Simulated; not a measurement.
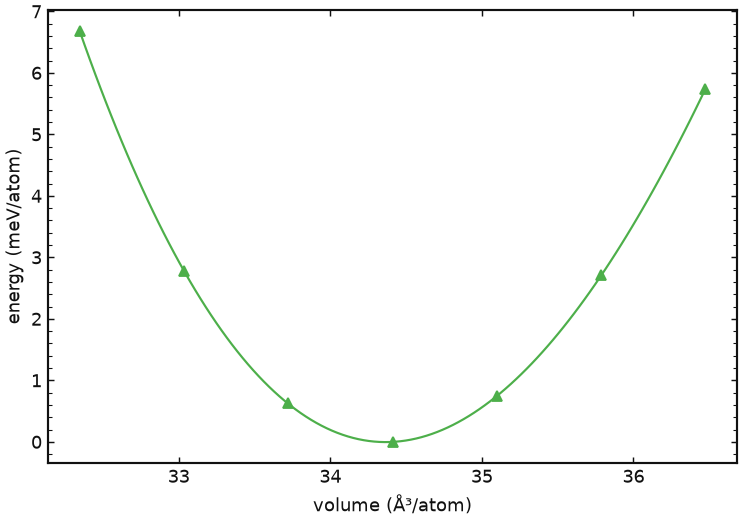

Plotted: energy against volume for RbAu, space group Pm-3m (No. 221).

The given structure:
```yaml
crystal:
  lattice:
    - [4.09800, 0.00000, 0.00000]
    - [0.00000, 4.09800, 0.00000]
    - [0.00000, 0.00000, 4.09800]
  atoms:
    - { symbol: Au, position: [0.00000, 0.00000, 0.00000] }
    - { symbol: Rb, position: [0.50000, 0.50000, 0.50000] }
```

How it was computed, with an electronic-structure code: plane-wave DFT, no spin polarisation; energies at scaled volumes of the given cell, shape and fractions fixed, counted from the fit's minimum, third-order Birch-Murnaghan fit. Level: r2SCAN.

```tsv
setting	value
k mesh	7×7×7
occupations	Fermi–Dirac
smearing width	0.05 eV
potentials	built-in PAW
wave cutoff	500 eV
density cutoff	2000 eV
```

This calculation gives: equilibrium volume 34.37 Å³/atom and bulk modulus 16.0 GPa.

Now the level changes from r2SCAN to PBEsol. The second calculation uses wave cutoff 420.0 eV. What happens?

The equilibrium volume falls from 34.37 to 32.53 Å³/atom (−5.4 %) and the bulk modulus hardly changes (16.0 and 16.3 GPa).

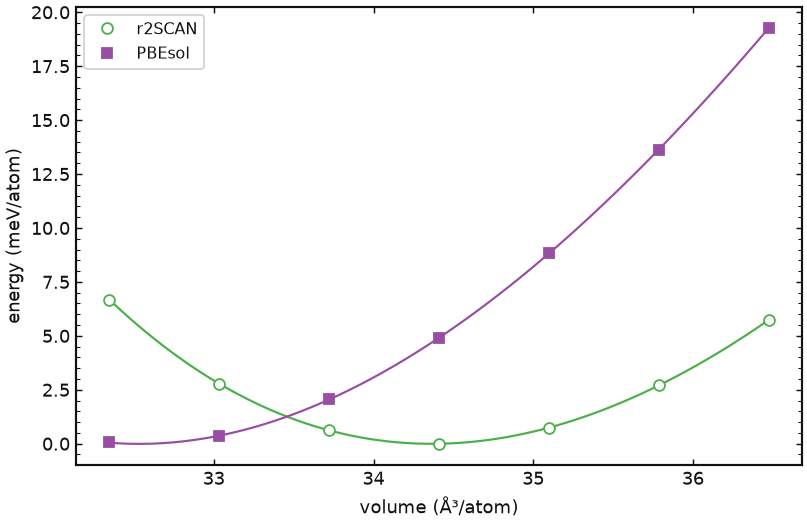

The two results together.

For both, limits of the calculation: spin-orbit coupling left out, heavy elements.

V0 and the bulk modulus come from third-order Birch–Murnaghan fits.

Wall time of the runs with 2 atoms in the input: PBEsol single point (7 runs), 0.96 to 5 s each; r2SCAN single point (7 runs), 2 to 2.8 s each; PBEsol equation of state, 15 s; r2SCAN equation of state, 16 s. They ran on 2 threads of Intel Xeon Platinum 8259CL (Skylake/Cascade Lake). This isn't a like-for-like benchmark. The hosts were shared, and the program was a development build.
